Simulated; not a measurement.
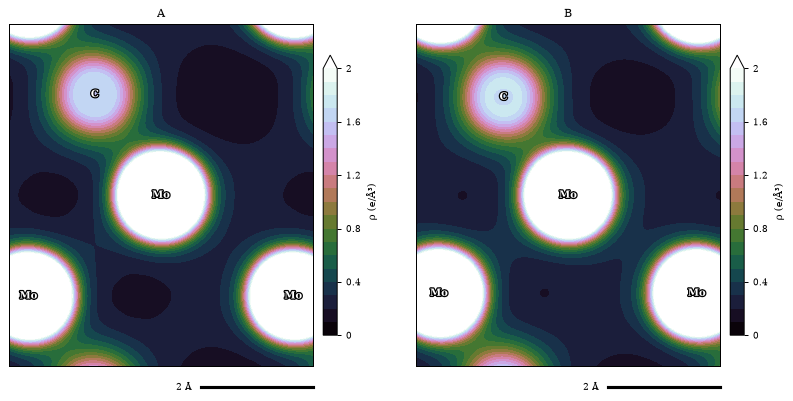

Mo2C. The valence charge density (pseudo) of two cells that differ in size, on the (110) plane of each (indices in the axes of the calculation cell), at one length scale and on one colour scale; one has 12.0 and the other 13.0 Å³ an atom.

Theory: Kohn-Sham DFT of a periodic cell, r2SCAN, built-in PAW.

The larger cell:

```xyz
3
Lattice="3.0963 0.0000 0.0000 -1.5481 2.6814 0.0000 0.0000 0.0000 4.7000" Properties=species:S:1:pos:R:3 pbc="T T T"
Mo    1.5481    0.8938    3.5261
Mo    0.0000    1.7876    1.1739
C     0.0000    0.0000    2.3500
```

The smaller cell: a = 3.015 Å, b = 3.015 Å, c = 4.576 Å, α = 90.00°, β = 90.00°, γ = 120.00°.

### Which is the denser cell? Describe the effect of the change.

Panel B is the smaller cell, by 8 % in volume. From the larger cell to the smaller, the shortest Mo–C contact goes from 2.14 to 2.08 Å, and the density at its midpoint from 0.71 to 0.8 e/Å³; the pressure goes from −11 to 14 GPa.

Timing: of two timed runs behind this (r2SCAN single point; inputs of 3 atoms), the shorter took 3.4 s of wall time and the longer 3.7 s, on 2 threads of AMD EPYC 7R43 (Zen 3). The hosts were shared, so the times are rough. The program was a development build.
